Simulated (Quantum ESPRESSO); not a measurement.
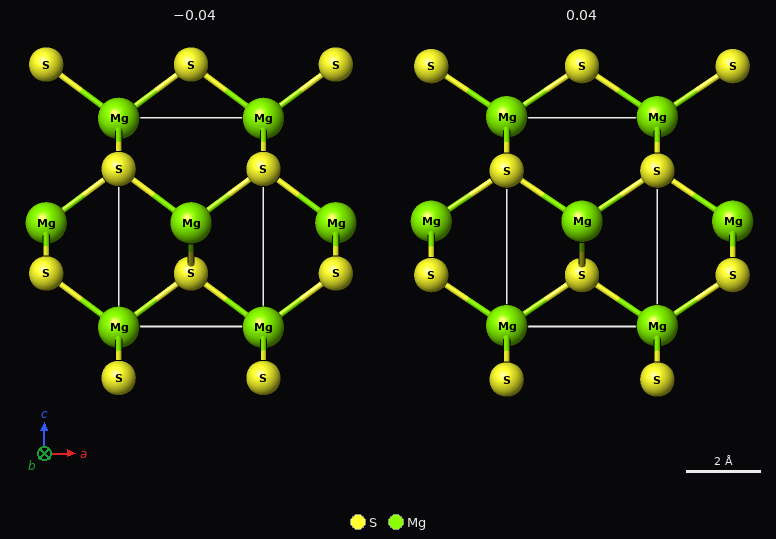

A crystal of MgS (set up in Imm2), held at several strains, with the atoms relaxed (per unit of the tabulated number the cell is strained by 0.5 along a, −0.5 along b). The picture shows the first and the last member. Style: ball-and-stick. Shown: the conventional cell (2 times the calculation's cell), along the b axis. Lengths and directions refer to the drawn axes.

Computed with Quantum ESPRESSO 7.5: PBEsol, GBRV 1.5 PBEsol. (plane-wave cutoff 612.3 eV; k-point mesh 8 × 8 × 8; occupations fermi-dirac; smearing width 0.05 eV; no spin polarisation)

```csv
strain,energy (meV/atom)
−0.04,3.17
−0.02,?
−0.01,0.20
0,0.00
0.01,0.20
0.02,0.79
0.04,3.17
```

One row is withheld. What does the calculation give there?

Answer. A parabola through three neighbouring rows (−0.04, −0.01, 0) gives, with Lagrange weights, (0.1667)(3.17) + (1.3333)(0.20) + (−0.5000)(0.00) = 0.80 meV/atom. The calculation gives 0.79 meV/atom. The estimate is 0.01 meV/atom too high. From the first member to the last: Mg–S 2.447 → 2.462 Å, Mg–S 2.462 → 2.447 Å.

The whole series:

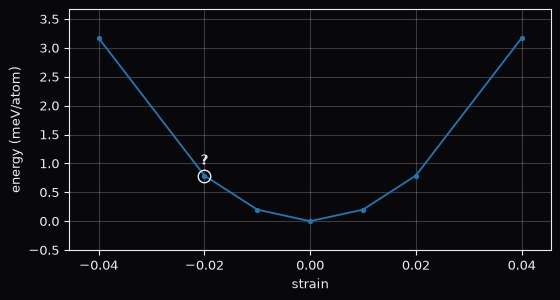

Whether another phase lies lower wasn't checked.

Cost: 7 timed runs behind this (PBEsol relaxation; inputs of 2 atoms) needed 10 to 83 s of wall time each (median 75 s), on 2 MPI ranks of Arm Neoverse V2. Launch command: `OMP_NUM_THREADS=1 mpirun -n 2 pw.x -nk 2 -in pw.in > pw.out`. The hosts were shared with other jobs.
